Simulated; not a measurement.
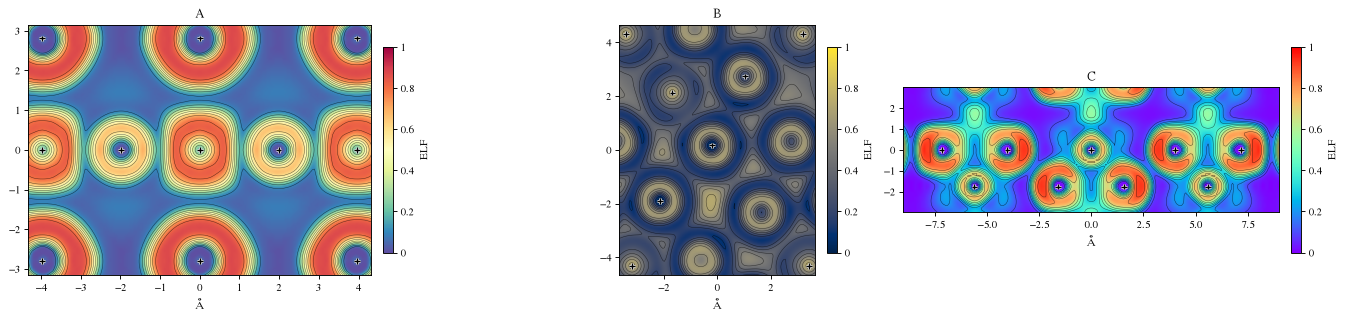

The electron localisation function of 3 systems, each on a plane through atoms (crosses mark nuclei in the plane).

Method: DFT PBEsol, scalar-relativistic, plane waves, PAW.

System 1: WS2, the (110) plane of the conventional cell. Space group P-6m2; a cell that goes back to a database of computed crystals (as listed there, or changed since), not necessarily the ambient phase; computed pressure about 15 GPa in this cell.

```
W S
1.0
     3.04348    0.00000    0.00000
    -1.52174    2.63573    0.00000
     0.00000    0.00000   17.31552
W S
3 6
Direct
  0.66667 0.33333 0.50000
  0.33333 0.66667 0.82320
  0.33333 0.66667 0.17680
  0.66667 0.33333 0.91424
  0.66667 0.33333 0.26822
  0.33333 0.66667 0.59134
  0.66667 0.33333 0.73178
  0.66667 0.33333 0.08576
  0.33333 0.66667 0.40866
```

System 2: BaTiO3, the (011̄) plane of the conventional cell. Space group Pm-3m; computed without spin polarisation.

```cif
data_structure
_symmetry_space_group_name_H-M 'P 1'
_symmetry_Int_Tables_number 1
_cell_length_a 3.9699
_cell_length_b 3.9699
_cell_length_c 3.9699
_cell_angle_alpha 90.000
_cell_angle_beta 90.000
_cell_angle_gamma 90.000
_cell_volume 62.56
loop_
_atom_site_label
_atom_site_type_symbol
_atom_site_fract_x
_atom_site_fract_y
_atom_site_fract_z
_atom_site_occupancy
Ba1 Ba 0.00000 0.00000 0.00000 1
Ti1 Ti 0.50000 0.50000 0.50000 1
O1 O 0.50000 0.50000 0.00000 1
O2 O 0.50000 0.00000 0.50000 1
O3 O 0.00000 0.50000 0.50000 1
```

System 3: Ti7Ni, the (110) plane of the conventional cell. Space group P1; a generated structure, not necessarily the stable one; computed without spin polarisation.

> Which map belongs to which system?

Panel A is system 2, BaTiO3: the plane holds Ba, Ti and O. Ti–O (1.98 Å): the ELF peaks at about 0.85 in the valence shell of O, 0.6 Å from its nucleus, and is about 0.20 at the midpoint; no localised pair shows between them. Panel B is system 3, Ti7Ni: the plane holds Ti and Ni. Ti–Ni (2.46 Å): the ELF is about 0.25 at the midpoint: no localised pair shows between them. Panel C is system 1, WS2: the plane holds W and S. W–S (2.36 Å): the ELF peaks at about 0.85 in the valence shell of S, 0.8 Å from its nucleus, and is about 0.45 at the midpoint.

Run times: 3 timed runs behind this (inputs of 5 to 16 atoms) took 9.5 to 70 s of wall time each, on 2 to 4 threads of various Arm Neoverse and Intel Xeon processors. Launch command of the longest: `dft run input.yaml --threads 4 --pin off --max-ram 9216MiB --backend cpu --events-out ev --progress --plain --runs-dir out`. The hosts were shared, and the program was a development build.
